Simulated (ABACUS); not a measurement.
# Ag: geometry relaxation (part 2 of 2)

Continued. System: Ag (Fm-3m, 1 atom in the cell). Method: Kohn-Sham DFT of a periodic cell, OLYP, SSSP 1.3 efficiency PBE, no spin polarisation (ABACUS 3.10.1); cutoff 748.31 eV, 9×9×9 k-mesh, fermi-dirac of 0.05 eV. The structure derives from an entry of the Crystallography Open Database.

Geometry of the input (Å; fractional positions):
```
0.0000  2.0427  2.0427
2.0427  0.0000  2.0427
2.0427  2.0427  0.0000
Ag 0.0000  0.0000  0.0000
```

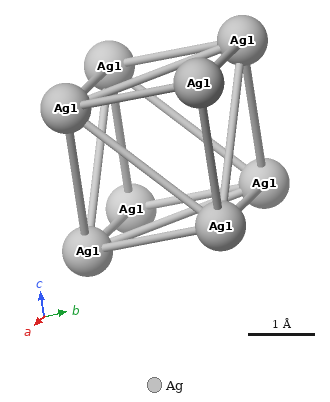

Fig. 1: The geometry at step 5 of the log (ball-and-stick view of the cell of the calculation, seen slightly off an axis; atoms are numbered from 1 in the order of the input).

## Log, continued
```
 SETUP K-POINTS
                                    nspin = 1
                   Input type of k points = Monkhorst-Pack(Gamma)
                                   nkstot = 729
                       right hand lattice = 1
(for reciprocal lattice: )
                             BRAVAIS TYPE = 2
                     BRAVAIS LATTICE NAME = 02. Cubic I (body-centered)
                                    ibrav = 2
                       right hand lattice = 1
(for k-lattice: )
                             BRAVAIS TYPE = 2
                     BRAVAIS LATTICE NAME = 02. Cubic I (body-centered)
                                    ibrav = 2
                       right hand lattice = 1
                        ROTATION MATRICES = 48
                               nkstot_ibz = 35
K-POINTS REDUCTION ACCORDING TO SYMMETRY
     IBZ    DIRECT_X    DIRECT_Y    DIRECT_Z  WEIGHT  ibz2bz
       1  0.00000000  0.00000000  0.00000000  0.0014       0
       2  0.11111111  0.11111111  0.11111111  0.0110       1
       3  0.22222222  0.22222222  0.22222222  0.0110       2
       4  0.33333333  0.33333333  0.33333333  0.0110       3
       5  0.44444444  0.44444444  0.44444444  0.0110       4
       6  0.11111111  0.11111111  0.00000000  0.0082      10
       7  0.22222222  0.22222222  0.11111111  0.0329      11
       8  0.33333333  0.33333333  0.22222222  0.0329      12
       9  0.44444444  0.44444444  0.33333333  0.0329      13
      10 -0.44444444  0.44444444  0.44444444  0.0329      14
      11  0.44444444  0.33333333  0.33333333  0.0329      15
      12  0.22222222  0.22222222  0.33333333  0.0329      16
      13  0.22222222  0.11111111  0.11111111  0.0165      17
      14  0.22222222  0.22222222  0.00000000  0.0082      20
      15  0.33333333  0.11111111  0.33333333  0.0329      21
      16  0.44444444  0.44444444  0.22222222  0.0329      22
      17 -0.33333333  0.44444444  0.44444444  0.0329      23
      18 -0.44444444  0.33333333  0.33333333  0.0329      24
      19  0.44444444  0.22222222  0.22222222  0.0165      25
      20  0.33333333  0.33333333  0.00000000  0.0082      30
      21  0.44444444  0.44444444  0.11111111  0.0329      31
      22 -0.22222222  0.44444444  0.44444444  0.0329      32
      23 -0.33333333  0.33333333  0.33333333  0.0165      33
      24  0.44444444  0.44444444  0.00000000  0.0082      40
      25 -0.11111111  0.44444444  0.44444444  0.0165      41
      26  0.33333333  0.11111111  0.22222222  0.0329     102
      27  0.44444444  0.33333333  0.22222222  0.0658     103
      28 -0.44444444  0.44444444  0.33333333  0.0658     104
      29  0.44444444  0.33333333  0.11111111  0.0329     112
      30 -0.44444444  0.44444444  0.22222222  0.0658     113
[... 5 further k points ...]

                               nkstot now = 35
[... K-POINTS DIRECT COORDINATES: 35 rows ...]

           k-point number in this process = 9
       minimum distributed K point number = 8
[... stars of the k points ...]

[... K-POINTS CARTESIAN COORDINATES: 9 rows ...]

[... K-POINTS DIRECT COORDINATES: 9 rows ...]

 SETUP PLANE WAVES FOR WAVE FUNCTIONS
     energy cutoff for wavefunc (unit:Ry) = 55
              fft grid for wave functions = [ 27, 27, 27 ]
                    number of plane waves = 1067
                         number of sticks = 139

 PARALLEL PW FOR WAVE FUNCTIONS
     PROC   COLUMNS(POT)             PW
        1            139           1067
 --------------- sum -------------------
        1            139           1067

 SETUP NONLOCAL PSEUDOPOTENTIALS IN PLANE WAVE BASIS
 Ag non-local projectors:
 projector 1 L=0
 projector 2 L=0
 projector 3 L=1
 projector 4 L=1
 projector 5 L=2
 projector 6 L=2
      TOTAL NUMBER OF NONLOCAL PROJECTORS = 18

 Init Non-Local PseudoPotential table :
 Init Non-Local-Pseudopotential done.

                                     npwx = 889

 Make real space PAO into reciprocal space.
       max mesh points in Pseudopotential = 1001
     dq(describe PAO in reciprocal space) = 0.01
                                    max q = 894

 number of pseudo atomic orbitals for Ag is 4
WARNING: norm of atomic wavefunction # 3 of atomic type Ag is 0.999927, renormalized

 -------------------------------------------
 SELF-CONSISTENT
 -------------------------------------------
                                 init_chg = atomic

 PW ALGORITHM --------------- ION=   1  ELEC=   1--------------------------------
 Notice: Threshold on eigenvalues was too large.
 hsover_error=0.19 > DRHO=0.0655757
 Origin diag ethr = 0.01
 New diag ethr = 0.000345135

 Density error is 0.0658445189627
                          Error Threshold = 0.000345135135433
----------------------------------------------------------
     Energy           Rydberg                 eV
----------------------------------------------------------
 E_KohnSham     -287.6052758386      -3913.0705262670
 E_Harris       -284.1542505589      -3866.1169185212
 E_Fermi        1.1993323250         16.3177534150
----------------------------------------------------------

 PW ALGORITHM --------------- ION=   1  ELEC=   2--------------------------------

 Density error is 0.0166392389297
                          Error Threshold = 0.000346550099804
----------------------------------------------------------
     Energy           Rydberg                 eV
----------------------------------------------------------
 E_KohnSham     -287.6227866194      -3913.3087726618
 E_Harris       -289.4097484563      -3937.6216357527
 E_Fermi        1.2409306840         16.8837281249
----------------------------------------------------------

 PW ALGORITHM --------------- ION=   1  ELEC=   3--------------------------------

 Density error is 0.000207545432588
                          Error Threshold = 8.75749417352e-05
----------------------------------------------------------
     Energy           Rydberg                 eV
----------------------------------------------------------
 E_KohnSham     -287.6265908166      -3913.3605314203
 E_Harris       -287.4815095467      -3911.3865994765
 E_Fermi        1.2292641111         16.7249962582
----------------------------------------------------------

 PW ALGORITHM --------------- ION=   1  ELEC=   4--------------------------------

 Density error is 7.84011159139e-06
                          Error Threshold = 1.09234438204e-06
----------------------------------------------------------
     Energy           Rydberg                 eV
----------------------------------------------------------
 E_KohnSham     -287.6266676551      -3913.3615768621
 E_Harris       -287.6269118698      -3913.3648995733
 E_Fermi        1.2314166661         16.7542832712
----------------------------------------------------------

 PW ALGORITHM --------------- ION=   1  ELEC=   5--------------------------------

 Density error is 1.5149352246e-05
                          Error Threshold = 4.12637452178e-08
----------------------------------------------------------
     Energy           Rydberg                 eV
----------------------------------------------------------
 E_KohnSham     -287.6266591632      -3913.3614613230
 E_Harris       -287.6295225490      -3913.4004196861
 E_Fermi        1.2314906342         16.7552896592
----------------------------------------------------------

 PW ALGORITHM --------------- ION=   1  ELEC=   6--------------------------------

 Density error is 2.58371119551e-07
                          Error Threshold = 4.12637452178e-08
----------------------------------------------------------
     Energy           Rydberg                 eV
----------------------------------------------------------
 E_KohnSham     -287.6266606900      -3913.3614820968
 E_Harris       -287.6331603878      -3913.4499150219
 E_Fermi        1.2313336796         16.7531541822
----------------------------------------------------------

 PW ALGORITHM --------------- ION=   1  ELEC=   7--------------------------------

 Density error is 1.33688219872e-07
                          Error Threshold = 1.35984799764e-09
----------------------------------------------------------
     Energy           Rydberg                 eV
----------------------------------------------------------
 E_KohnSham     -287.6266606767      -3913.3614819160
 E_Harris       -287.6303493112      -3913.4116683631
 E_Fermi        1.2313052046         16.7527667602
----------------------------------------------------------

 PW ALGORITHM --------------- ION=   1  ELEC=   8--------------------------------

 Density error is 4.18299447442e-08
                          Error Threshold = 7.0362220985e-10
----------------------------------------------------------
     Energy           Rydberg                 eV
----------------------------------------------------------
 E_KohnSham     -287.6266606560      -3913.3614816340
 E_Harris       -287.6285983409      -3913.3878451890
 E_Fermi        1.2313006310         16.7527045330
----------------------------------------------------------

 PW ALGORITHM --------------- ION=   1  ELEC=   9--------------------------------

 Density error is 3.1674713267e-09
                          Error Threshold = 2.20157603917e-10
----------------------------------------------------------
     Energy           Rydberg                 eV
----------------------------------------------------------
 E_KohnSham     -287.6266606657      -3913.3614817654
 E_KS(sigma->0) -287.6266263184      -3913.3610144467
 E_Harris       -287.6261282392      -3913.3542377324
 E_band         -18.6039440164       -253.1196438959
 E_one_elec     -120.5122531157      -1639.6533211922
 E_Hartree      68.9449702987        938.0444445034
 E_xc           -27.4704027080       -373.7540031837
 E_Ewald        -208.5889064461      -2837.9976672555
 E_entropy(-TS) -0.0000686946        -0.0009346373
 E_descf        0.0000000000         0.0000000000
 E_exx          0.0000000000         0.0000000000
 E_Fermi        1.2312984706         16.7526751387
----------------------------------------------------------

 charge density convergence is achieved
 final etot is -3913.3614818 eV
 EFERMI = 16.752675139 eV

 STATE ENERGY(eV) AND OCCUPATIONS    NSPIN == 1
 1/9 kpoint (Cartesian) = 0.0000 0.0000 0.0000 (869 pws)
       1       -75.7708     0.00274348
       2       -39.1371     0.00274348
       3       -39.1371     0.00274348
       4       -39.1371     0.00274348
       5        9.30959     0.00274348
       6        11.6861     0.00274348
       7        11.6861     0.00274348
       8        11.6861     0.00274348
       9        12.5516     0.00274348
      10        12.5516     0.00274348
      11        32.4490        0.00000
      12        35.5762        0.00000
      13        35.5762        0.00000
      14        35.5762        0.00000

 2/9 kpoint (Cartesian) = 0.026461 0.026461 0.026461 (881 pws)
       1       -75.7695      0.0219479
       2       -39.1505      0.0219479
       3       -39.1392      0.0219479
       4       -39.1392      0.0219479
       5        9.66042      0.0219479
       6        11.6296      0.0219479
       7        11.7691      0.0219479
       8        11.7691      0.0219479
       9        12.5273      0.0219479
      10        12.5273      0.0219479
      11        31.8790        0.00000
      12        33.4542        0.00000
      13        35.5490        0.00000
      14        35.5490        0.00000

 3/9 kpoint (Cartesian) = 0.052923 0.052923 0.052923 (872 pws)
       1       -75.7662      0.0219479
       2       -39.1845      0.0219479
       3       -39.1444      0.0219479
       4       -39.1444      0.0219479
       5        10.3985      0.0219479
       6        11.8237      0.0219479
       7        11.8645      0.0219479
       8        11.8645      0.0219479
       9        12.6003      0.0219479
      10        12.6003      0.0219479
      11        28.0396        0.00000
      12        33.0053        0.00000
      13        35.2785        0.00000
      14        35.2785        0.00000

 4/9 kpoint (Cartesian) = 0.079384 0.079384 0.079384 (854 pws)
       1       -75.7625      0.0219479
       2       -39.2229      0.0219479
       3       -39.1504      0.0219479
       4       -39.1504      0.0219479
       5        10.5183      0.0219479
       6        11.7832      0.0219479
       7        11.7832      0.0219479
       8        12.9100      0.0219479
       9        12.9100      0.0219479
      10        13.3497      0.0219479
      11        23.8919    2.14021e-64
      12        32.2820        0.00000
      13        34.5216        0.00000
      14        34.5216        0.00000

 5/9 kpoint (Cartesian) = 0.10585 0.10585 0.10585 (859 pws)
       1       -75.7600      0.0219479
       2       -39.2480      0.0219479
       3       -39.1542      0.0219479
       4       -39.1542      0.0219479
       5        10.4033      0.0219479
       6        11.6857      0.0219479
       7        11.6857      0.0219479
       8        13.1805      0.0219479
       9        13.1805      0.0219479
      10        15.6480      0.0219479
      11        20.3651    9.20088e-34
      12        31.7029        0.00000
      13        33.7986        0.00000
      14        33.7986        0.00000

 6/9 kpoint (Cartesian) = 0.0000 0.0000 0.052923 (889 pws)
       1       -75.7691      0.0164609
       2       -39.1501      0.0164609
       3       -39.1423      0.0164609
       4       -39.1423      0.0164609
       5        9.77928      0.0164609
       6        11.5245      0.0164609
       7        11.8452      0.0164609
       8        11.8452      0.0164609
       9        12.4039      0.0164609
      10        12.6233      0.0164609
      11        32.4300        0.00000
      12        34.0679        0.00000
      13        34.0679        0.00000
      14        34.0781        0.00000

[... levels at 3 further k points ...]

------------------------------------------------------------------------------------------
 TOTAL-FORCE (eV/Angstrom)
------------------------------------------------------------------------------------------
                       Ag1         0.0000000000         0.0000000000         0.0000000000
------------------------------------------------------------------------------------------

----------------------------------------------------------------
 TOTAL-STRESS (KBAR)
----------------------------------------------------------------
        -0.3615063664         0.0000000000        -0.0000000000
         0.0000000000        -0.3615063664        -0.0000000000
         0.0000000000        -0.0000000000        -0.3615063664
----------------------------------------------------------------
 TOTAL-PRESSURE: -0.361506 KBAR

 --------------------------------------------
 !FINAL_ETOT_IS -3913.3614817653879072 eV
 --------------------------------------------
```

## File opt.log
```
      Step          Energy          fmax
FIRE:    0    -3913.332151        0.763657
FIRE:    1    -3913.346831        0.522946
FIRE:    2    -3913.359881        0.163694
FIRE:    3    -3913.359334        0.174727
FIRE:    4    -3913.359558        0.166371
FIRE:    5    -3913.359971        0.146641
FIRE:    6    -3913.360473        0.118513
FIRE:    7    -3913.360962        0.087126
FIRE:    8    -3913.361327        0.047011
FIRE:    9    -3913.361482        0.004176
```

## Standard output
```
ABACUS v3.10.1

               Atomic-orbital Based Ab-initio Computation at UStc

 dft_functional readin is: GGA_X_OPTX+GGA_C_LYP
 dft_functional in pseudopot file is: PBE
 Please make sure this is what you need

%%%%%%%%%%%%%%%%%%%%%%%%%%%%%%%%%%%%%%%%%%%%%%%%%%%%%%%%%%%%%%%%%%%%%%%%%%%%%%%%%%%%%%%%%%%%%%%%%%%%%%%%%
 Warning: the number of valence electrons in pseudopotential > 11 for Ag: [Kr] 4d10 5s1
 Pseudopotentials with additional electrons can yield (more) accurate outcomes, but may be less efficient.
 If you're confident that your chosen pseudopotential is appropriate, you can safely ignore this warning.
%%%%%%%%%%%%%%%%%%%%%%%%%%%%%%%%%%%%%%%%%%%%%%%%%%%%%%%%%%%%%%%%%%%%%%%%%%%%%%%%%%%%%%%%%%%%%%%%%%%%%%%%%

 UNIFORM GRID DIM        : 27 * 27 * 27
 UNIFORM GRID DIM(BIG)   : 40 * 40 * 40
 UNIFORM GRID DIM(DENSE) : 40 * 40 * 40

 OPTX untested please test,
 OPTX untested please test,func,idGGA_X_OPTX 110
func,idGGA_C_LYP 131

 OPTX untested please test,
 ---------------------------------------------------------
 Self-consistent calculations for electrons
 ---------------------------------------------------------
 SPIN    KPOINTS         PROCESSORS  THREADS
 1       35              4           4
 ---------------------------------------------------------
 Use plane wave basis
 ---------------------------------------------------------
 ELEMENT NATOM       XC
 Ag      1
 ---------------------------------------------------------
 Initial plane wave basis and FFT box
 ---------------------------------------------------------
 -------------------------------------------
 SELF-CONSISTENT :
 -------------------------------------------
 START CHARGE      : atomic
 ITER       ETOT/eV          EDIFF/eV         DRHO
 DA1     -3.91307053e+03   0.00000000e+00   6.5845e-02
 DA2     -3.91330877e+03  -2.38246395e-01   1.6639e-02
 DA3     -3.91336053e+03  -5.17587585e-02   2.0755e-04
 DA4     -3.91336158e+03  -1.04544182e-03   7.8401e-06
 DA5     -3.91336146e+03   1.15539110e-04   1.5149e-05
 DA6     -3.91336148e+03  -2.07737801e-05   2.5837e-07
 DA7     -3.91336148e+03   1.80729121e-07   1.3369e-07
 DA8     -3.91336148e+03   2.82001250e-07   4.1830e-08
 DA9     -3.91336148e+03  -1.31354850e-07   3.1675e-09
----------------------------------------------------------------
 TOTAL-STRESS (KBAR)
----------------------------------------------------------------
        -0.3615063664         0.0000000000        -0.0000000000
         0.0000000000        -0.3615063664        -0.0000000000
         0.0000000000        -0.0000000000        -0.3615063664
----------------------------------------------------------------
 TOTAL-PRESSURE: -0.361506 KBAR
```

## Trajectory as extended XYZ (Å, eV, eV/Å), 10 frames, from step=0 to step=9
```
1
Lattice="0.0000 2.0427 2.0427 2.0427 0.0000 2.0427 2.0427 2.0427 0.0000" Properties=species:S:1:pos:R:3:forces:R:3 step=0 energy=-3913.33215 pressure_GPa=7.18
Ag    0.0000    0.0000    0.0000    0.0000   0.0000   0.0000
1
Lattice="0.0000 2.0584 2.0584 2.0584 0.0000 2.0584 2.0584 2.0584 0.0000" Properties=species:S:1:pos:R:3:forces:R:3 step=1 energy=-3913.34683 pressure_GPa=4.80
Ag    0.0000    0.0000    0.0000    0.0000   0.0000   0.0000
1
Lattice="-0.0000 2.0851 2.0851 2.0851 -0.0000 2.0851 2.0851 2.0851 -0.0000" Properties=species:S:1:pos:R:3:forces:R:3 step=2 energy=-3913.35988 pressure_GPa=1.45
Ag    0.0000    0.0000    0.0000    0.0000   0.0000   0.0000
1
Lattice="-0.0000 2.1155 2.1155 2.1155 -0.0000 2.1155 2.1155 2.1155 -0.0000" Properties=species:S:1:pos:R:3:forces:R:3 step=3 energy=-3913.35933 pressure_GPa=-1.48
Ag    0.0000    0.0000    0.0000    0.0000   0.0000   0.0000
1
Lattice="0.0000 2.1146 2.1146 2.1146 0.0000 2.1146 2.1146 2.1146 -0.0000" Properties=species:S:1:pos:R:3:forces:R:3 step=4 energy=-3913.35956 pressure_GPa=-1.41
Ag    0.0000    0.0000    0.0000    0.0000   0.0000   0.0000
1
Lattice="0.0000 2.1128 2.1128 2.1128 -0.0000 2.1128 2.1128 2.1128 -0.0000" Properties=species:S:1:pos:R:3:forces:R:3 step=5 energy=-3913.35997 pressure_GPa=-1.25
Ag    0.0000    0.0000    0.0000    0.0000   0.0000   0.0000
1
Lattice="0.0000 2.1102 2.1102 2.1102 -0.0000 2.1102 2.1102 2.1102 -0.0000" Properties=species:S:1:pos:R:3:forces:R:3 step=6 energy=-3913.36047 pressure_GPa=-1.01
Ag    0.0000    0.0000    0.0000    0.0000   0.0000   0.0000
1
Lattice="0.0000 2.1070 2.1070 2.1070 -0.0000 2.1070 2.1070 2.1070 -0.0000" Properties=species:S:1:pos:R:3:forces:R:3 step=7 energy=-3913.36096 pressure_GPa=-0.75
Ag    0.0000    0.0000    0.0000    0.0000   0.0000   0.0000
1
Lattice="0.0000 2.1034 2.1034 2.1034 -0.0000 2.1034 2.1034 2.1034 -0.0000" Properties=species:S:1:pos:R:3:forces:R:3 step=8 energy=-3913.36133 pressure_GPa=-0.40
Ag    0.0000    0.0000    0.0000    0.0000   0.0000   0.0000
1
Lattice="0.0000 2.0995 2.0995 2.0995 -0.0000 2.0995 2.0995 2.0995 -0.0000" Properties=species:S:1:pos:R:3:forces:R:3 step=9 energy=-3913.36148 pressure_GPa=-0.04
Ag    0.0000    0.0000    0.0000    0.0000   0.0000   0.0000
```
